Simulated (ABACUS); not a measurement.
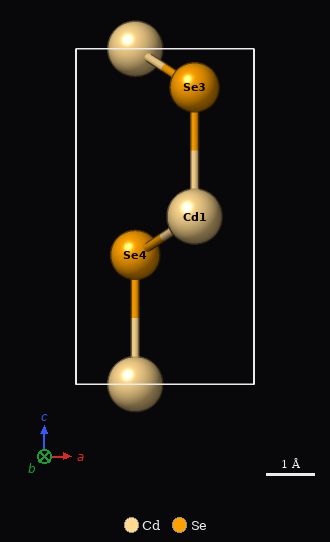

*The input geometry (ball-and-stick view of the cell of the calculation, along the b axis; atoms are numbered from 1 in the order of the input).*

Near neighbours in the crystal (not all of them lie inside the picture): Cd has 4 Se at 2.61 to 2.70 Å; Se has 4 Cd at 2.61 to 2.70 Å.

# Electronic-structure run of CdSe (part 1 of 2)

System: CdSe (P6₃mc, 4 atoms in the cell).
Method: Kohn-Sham DFT of a periodic cell, PBE, unnamed-code NC PBE, no spin polarisation (ABACUS 3.10.1).

The structure derives from an entry of the Crystallography Open Database.

The program's output:
```
ABACUS v3.10.1

               Atomic-orbital Based Ab-initio Computation at UStc

 ------------------------------------------------------------------------------------

 READING GENERAL INFORMATION
                           global_out_dir = OUT.CdSe/
                           global_in_card = INPUT
                               pseudo_dir = ./
                              orbital_dir = ./
                                    DSIZE = 4
                                    GSIZE = 1

 READING UNITCELL INFORMATION
                                    ntype = 2
                  lattice constant (Bohr) = 8.12582
              lattice constant (Angstrom) = 4.3

 READING ATOM TYPE 1
                               atom label = Cd
                      L=0, number of zeta = 2
                      L=1, number of zeta = 1
                      L=2, number of zeta = 1
             number of atom for this type = 2

 READING ATOM TYPE 2
                               atom label = Se
                      L=0, number of zeta = 1
                      L=1, number of zeta = 1
                      L=2, number of zeta = 1
             number of atom for this type = 2

                        TOTAL ATOM NUMBER = 4
DIRECT COORDINATES
    atom                   x                   y                   z     mag                  vx                  vy                  vz
taud_Cd1            0.6666666667        0.3333333333        0.5000000000  0.0000        0.0000000000        0.0000000000        0.0000000000
taud_Cd2            0.3333333333        0.6666666667        0.0000000000  0.0000        0.0000000000        0.0000000000        0.0000000000
taud_Se1            0.6666666667        0.3333333333        0.8850000000  0.0000        0.0000000000        0.0000000000        0.0000000000
taud_Se2            0.3333333333        0.6666666667        0.3850000000  0.0000        0.0000000000        0.0000000000        0.0000000000

                          Volume (Bohr^3) = 758.58
                             Volume (A^3) = 112.41

 Lattice vectors: (Cartesian coordinate: in unit of a_0)
                   +1                  +0                  +0
                 -0.5           +0.866025                  +0
                   +0                  +0            +1.63256
 Reciprocal vectors: (Cartesian coordinate: in unit of 2 pi/a_0)
                   +1            +0.57735                  -0
                   -0             +1.1547                  -0
                   +0                  -0           +0.612536
 The esolver type has been set to : ksdft_lcao

                PAO radial cut off (Bohr) = 10

 Read in pseudopotential file is Cd.upf
                     pseudopotential type = NC
          exchange-correlation functional = PBE
                 nonlocal core correction = 1
                        valence electrons = 20
                                     lmax = 3
                           number of zeta = 4
                     number of projectors = 7
                           L of projector = 0
                           L of projector = 0
                           L of projector = 1
                           L of projector = 1
                           L of projector = 2
                           L of projector = 2
                           L of projector = 3
                PAO radial cut off (Bohr) = 10

 Read in pseudopotential file is Se.upf
                     pseudopotential type = NC
          exchange-correlation functional = PBE
                 nonlocal core correction = 1
                        valence electrons = 16
                                     lmax = 2
                           number of zeta = 3
                     number of projectors = 6
                           L of projector = 0
                           L of projector = 0
                           L of projector = 1
                           L of projector = 1
                           L of projector = 2
                           L of projector = 2
     initial pseudo atomic orbital number = 38

 SETUP THE ELECTRONS NUMBER
            electron number of element Cd = 20
      total electron number of element Cd = 40
            electron number of element Se = 16
      total electron number of element Se = 32
            AUTOSET number of electrons:  = 72
                           occupied bands = 36
                                   NLOCAL = 38
                                   NBANDS = 38
                                   NBANDS = 38
                                   NLOCAL = 38

%%%%%%%%%%%%%%%%%%%%%%%%%%%%%%%%%%%%%%%%%%%%%%%%%%%%%%%%%%%%%%%%%%%%%%%%%%%%%%%%%%%%%%%%%%%%%%%%%%%%%%%%%%
 Warning: the number of valence electrons in pseudopotential > 12 for Cd: [Kr] 4d10 5s2
 Warning: the number of valence electrons in pseudopotential > 6 for Se: [Ar] 3d10 4s2 4p4
 Pseudopotentials with additional electrons can yield (more) accurate outcomes, but may be less efficient.
 If you're confident that your chosen pseudopotential is appropriate, you can safely ignore this warning.
%%%%%%%%%%%%%%%%%%%%%%%%%%%%%%%%%%%%%%%%%%%%%%%%%%%%%%%%%%%%%%%%%%%%%%%%%%%%%%%%%%%%%%%%%%%%%%%%%%%%%%%%%%

 SETUP THE PLANE WAVE BASIS
 energy cutoff for charge/potential (unit:Ry) = 400
            fft grid for charge/potential = [ 54, 54, 90 ]
                        fft grid division = [ 3, 3, 3 ]
        big fft grid for charge/potential = [ 18, 18, 30 ]
                                     nbxx = 2592
                                     nrxx = 69984

 SETUP PLANE WAVES FOR CHARGE/POTENTIAL
                    number of plane waves = 102529
                         number of sticks = 1813

 PARALLEL PW FOR CHARGE/POTENTIAL
     PROC   COLUMNS(POT)             PW
        1            453          25631
        2            454          25636
        3            453          25629
        4            453          25633
 --------------- sum -------------------
        4           1813         102529
                            number of |g| = 4285
                                  max |g| = 668.953
                                  min |g| = 0

----------- Double Check Mixing Parameters Begin ------------
mixing_type: broyden
mixing_beta: 0.7
mixing_gg0: 1
mixing_gg0_min: 0.1
mixing_ndim: 8
----------- Double Check Mixing Parameters End ------------

 LATTICE VECTORS: (CARTESIAN COORDINATE: IN UNIT OF A0)
                   +1                  +0                  +0
                 -0.5           +0.866025                  +0
                   +0                  +0            +1.63256
                       right hand lattice = 1
                                   NORM_A = 1
                                   NORM_B = 1
                                   NORM_C = 1.63256
                           ALPHA (DEGREE) = 90
                           BETA  (DEGREE) = 90
                           GAMMA (DEGREE) = 120

 The lattice vectors have been changed (STRU_SIMPLE.cif)

(for optimal symmetric configuration:)
                             BRAVAIS TYPE = 4
                     BRAVAIS LATTICE NAME = 04. Hexagonal cell
                                    ibrav = 4
                                    IBRAV = 4
                                  BRAVAIS = HEXAGONAL CELL
                       LATTICE CONSTANT A = 1
                                C/A RATIO = 1.63256
Original cell was already a primitive cell.
                        ROTATION MATRICES = 24
              PURE POINT GROUP OPERATIONS = 6
                   SPACE GROUP OPERATIONS = 12
                                       C2 = 0
                                       C3 = 2
                                       C4 = 0
                                       C6 = 0
                                       S1 = 3
                                       S3 = 0
                                       S4 = 0
                                       S6 = 0
                              POINT GROUP = C_3v
                                       C2 = 1
                                       C3 = 2
                                       C4 = 0
                                       C6 = 2
                                       S1 = 6
                                       S3 = 0
                                       S4 = 0
                                       S6 = 0
               POINT GROUP IN SPACE GROUP = C_6v

 SETUP K-POINTS
                                    nspin = 1
                   Input type of k points = Monkhorst-Pack(Gamma)
                                   nkstot = 144
                       right hand lattice = 1
(for reciprocal lattice: )
                             BRAVAIS TYPE = 4
                     BRAVAIS LATTICE NAME = 04. Hexagonal cell
                                    ibrav = 4
                       right hand lattice = 1
(for k-lattice: )
                             BRAVAIS TYPE = 4
                     BRAVAIS LATTICE NAME = 04. Hexagonal cell
                                    ibrav = 4
                       right hand lattice = 1
                        ROTATION MATRICES = 24
                               nkstot_ibz = 21
K-POINTS REDUCTION ACCORDING TO SYMMETRY
     IBZ    DIRECT_X    DIRECT_Y    DIRECT_Z  WEIGHT  ibz2bz
       1  0.00000000  0.00000000  0.00000000  0.0069       0
       2 -0.16666667  0.16666667  0.00000000  0.0417       1
       3 -0.33333333  0.33333333  0.00000000  0.0417       2
       4  0.50000000  0.50000000  0.00000000  0.0208       3
       5 -0.16666667  0.33333333  0.00000000  0.0417       7
       6  0.50000000  0.33333333  0.00000000  0.0833       8
       7  0.33333333  0.33333333  0.00000000  0.0139      14
       8  0.00000000  0.00000000  0.25000000  0.0139      36
       9 -0.16666667  0.16666667  0.25000000  0.0833      37
      10 -0.33333333  0.33333333  0.25000000  0.0833      38
      11  0.50000000  0.50000000  0.25000000  0.0417      39
      12 -0.16666667  0.33333333  0.25000000  0.0833      43
      13  0.50000000  0.33333333  0.25000000  0.1667      44
      14  0.33333333  0.33333333  0.25000000  0.0278      50
      15  0.00000000  0.00000000  0.50000000  0.0069      72
      16 -0.16666667  0.16666667  0.50000000  0.0417      73
      17 -0.33333333  0.33333333  0.50000000  0.0417      74
      18  0.50000000  0.50000000  0.50000000  0.0208      75
      19 -0.16666667  0.33333333  0.50000000  0.0417      79
      20  0.50000000  0.33333333  0.50000000  0.0833      80
      21  0.33333333  0.33333333  0.50000000  0.0139      86

                               nkstot now = 21
[... K-POINTS DIRECT COORDINATES: 21 rows ...]

           k-point number in this process = 21
       minimum distributed K point number = 21
[... stars of the k points ...]

[... K-POINTS CARTESIAN COORDINATES: 21 rows ...]

[... K-POINTS DIRECT COORDINATES: 21 rows ...]

 SETUP PLANE WAVES FOR WAVE FUNCTIONS
     energy cutoff for wavefunc (unit:Ry) = 100
              fft grid for wave functions = [ 54, 54, 90 ]
                    number of plane waves = 16101
                         number of sticks = 517

 PARALLEL PW FOR WAVE FUNCTIONS
     PROC   COLUMNS(POT)             PW
        1            129           4025
        2            129           4025
        3            129           4023
        4            130           4028
 --------------- sum -------------------
        4            517          16101

 SET NONLOCAL PSEUDOPOTENTIAL PROJECTORS
 SET NONLOCAL PSEUDOPOTENTIAL PROJECTORS
 max number of nonlocal projetors among all species is 7

 -------------------------------------------
 SELF-CONSISTENT
 -------------------------------------------

 SETUP SEARCHING RADIUS FOR PROGRAM TO SEARCH ADJACENT ATOMS
                  longest orb rcut (Bohr) = 7
   longest nonlocal projector rcut (Bohr) = 1.94
                     search radius (Bohr) = 17.9
              searching radius is (Bohr)) = 17.9
         searching radius unit is (Bohr)) = 8.13
                         PeriodicBoundary = 1
                        Radius(unit:lat0) = 2.2
                                   glayer = [ 4, 4, 3 ]
                             glayer_minus = [ 3, 3, 2 ]

Find the coordinate range of the input atom(unit:lat0).
                                  min_tau = [ -4.5, -2.31, -3.27 ]
                                  max_tau = [ 5, 3.18, 4.71 ]
                                BoxNumber = [ 7, 7, 5 ]

 SETUP EXTENDED REAL SPACE GRID FOR GRID INTEGRATION
                          real space grid = [ 54, 54, 90 ]
                 big cell numbers in grid = [ 18, 18, 30 ]
             meshcell numbers in big cell = [ 3, 3, 3 ]
                        extended fft grid = [ 18, 18, 16 ]
                dimension of extened grid = [ 55, 55, 63 ]
                            UnitCellTotal = 48
              Atom number in sub-FFT-grid = 4
    Local orbitals number in sub-FFT-grid = 38
                                ParaV.nnr = 8043
                                 init_chg = atomic

 LCAO ALGORITHM --------------- ION=   1  ELEC=   1--------------------------------

 Density error is 0.0518421188997
----------------------------------------------------------
     Energy           Rydberg                 eV
----------------------------------------------------------
 E_KohnSham     -1185.4398503081     -16128.7366004570
 E_Harris       -1180.7661035956     -16065.1470141590
 E_Fermi        0.5997025897         8.1593723258
----------------------------------------------------------

 LCAO ALGORITHM --------------- ION=   1  ELEC=   2--------------------------------

 Density error is 0.0119100525107
----------------------------------------------------------
     Energy           Rydberg                 eV
----------------------------------------------------------
 E_KohnSham     -1185.4665714369     -16129.1001600660
 E_Harris       -1183.8202300418     -16106.7005362397
 E_Fermi        0.6569154445         8.9377931490
----------------------------------------------------------

 LCAO ALGORITHM --------------- ION=   1  ELEC=   3--------------------------------

 Density error is 0.00144643030403
----------------------------------------------------------
     Energy           Rydberg                 eV
----------------------------------------------------------
 E_KohnSham     -1185.4693214533     -16129.1375759590
 E_Harris       -1185.0687631844     -16123.6877011208
 E_Fermi        0.6783460017         9.2293708389
----------------------------------------------------------

 LCAO ALGORITHM --------------- ION=   1  ELEC=   4--------------------------------

 Density error is 0.000219935403573
----------------------------------------------------------
     Energy           Rydberg                 eV
----------------------------------------------------------
 E_KohnSham     -1185.4693290112     -16129.1376787891
 E_Harris       -1185.4084075340     -16128.3087995682
 E_Fermi        0.6815586857         9.2730816468
----------------------------------------------------------

 LCAO ALGORITHM --------------- ION=   1  ELEC=   5--------------------------------

 Density error is 5.68110326542e-05
----------------------------------------------------------
     Energy           Rydberg                 eV
----------------------------------------------------------
 E_KohnSham     -1185.4693292678     -16129.1376822808
 E_Harris       -1185.4536924262     -16128.9249321359
 E_Fermi        0.6819076751         9.2778298910
----------------------------------------------------------

 LCAO ALGORITHM --------------- ION=   1  ELEC=   6--------------------------------

 Density error is 3.60071946646e-06
----------------------------------------------------------
     Energy           Rydberg                 eV
----------------------------------------------------------
 E_KohnSham     -1185.4693292712     -16129.1376823262
 E_Harris       -1185.4691484928     -16129.1352227100
 E_Fermi        0.6820525021         9.2798003642
----------------------------------------------------------

 LCAO ALGORITHM --------------- ION=   1  ELEC=   7--------------------------------

 Density error is 3.48083949793e-07
----------------------------------------------------------
     Energy           Rydberg                 eV
----------------------------------------------------------
 E_KohnSham     -1185.4693292712     -16129.1376823268
 E_Harris       -1185.4693328707     -16129.1377313005
 E_Fermi        0.6820539992         9.2798207328
----------------------------------------------------------

 LCAO ALGORITHM --------------- ION=   1  ELEC=   8--------------------------------

 Density error is 3.51824673417e-08
----------------------------------------------------------
     Energy           Rydberg                 eV
```

The command was `OMP_NUM_THREADS=1 mpirun -np 4 abacus > log`.
